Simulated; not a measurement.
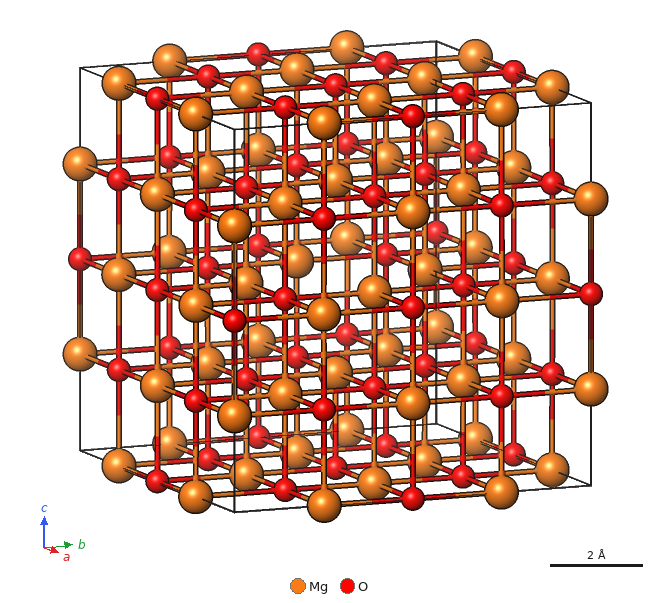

The figure gives a ball-and-stick picture of the atoms, viewed slightly off an axis. Lines trace the edges of the drawn cell (a repeat of the simulation cell).

The lattice constants are a = 8.507 Å, b = 8.507 Å, c = 8.507 Å, α = 90.00°, β = 90.00°, γ = 90.00°.

Contacts drawn as bonds: Mg–O up to 2.67 Å (cut-off distances).

The composition is Mg₁₆O₁₅.

**What is O bonded to?**

Six Mg in an octahedral arrangement at about 2.1 Å.

**In how many dimensions do the bonds extend?**

The bonds build a three-dimensional framework.

Origin of the cell: a structure listed in the Materials Project, repeated into a supercell with a point defect put in. The atoms were relaxed in a fixed cell with the program, DFT PBE, scalar-relativistic, plane waves, PAW.

Time and hardware: the PBE relaxation behind this (31 atoms in its input) took 30 s of wall time on 4 threads of Arm Neoverse V1, with a peak memory of 1.1 GiB. The host was shared, and the program was a development build.
